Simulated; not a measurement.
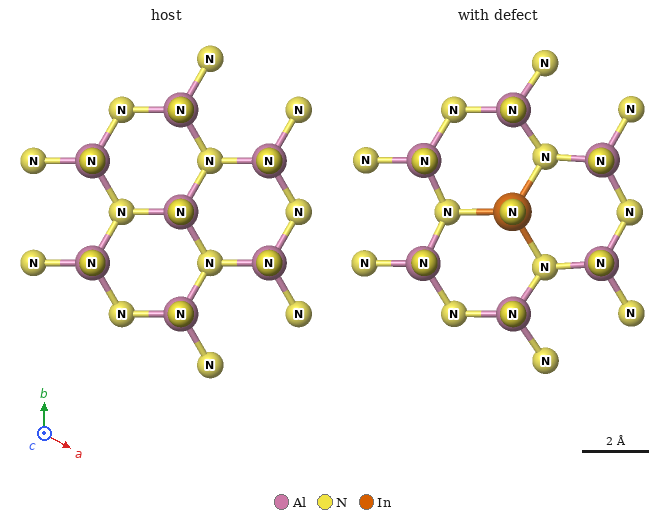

Left: perfect AlN. Right: the same region with one point defect, after relaxing the atoms in a supercell of 48 sites. A ball-and-stick model of the atoms within 5.0 Å of one point, in a slice 4.2 Å thick across the line of sight, seen along the c axis.

Computed with DFT, PBE, plane-wave PAW, default files, scalar-relativistic. Set-up: plane-wave cutoff 420 eV; k-point mesh 3 × 4 × 2; occupations fermi dirac; smearing width 0.01 eV; no spin polarisation. The axes drawn are those of the host's conventional cell.

**What kind of defect was made?**

An aluminium atom is replaced by indium.

The charge state of the cell is 0.

**How does the lattice respond?**

In the host the Al atom has 4 N at 1.89 Å; the In atom ends with 4 N at 2.07 to 2.12 Å. Of the host's atoms, a nitrogen atom moves furthest from its site, by 0.23 Å. Relaxing the atoms from the host's sites lowers the energy by 2.10 eV.

Limits of the set-up: the periodic images lie only 6.2 Å apart, so the values are limited by the cell's size.

The run behind this (48 atoms in its input) took 9.2 min (wall time) on one thread of Arm Neoverse V1, with a peak memory of 1.4 GiB. Command: `dft run input.yaml --threads 1 --pin off --max-ram 3072MiB --backend cpu --events-out ev --progress --plain --runs-dir out`. The machine was shared, and the program was a development build.
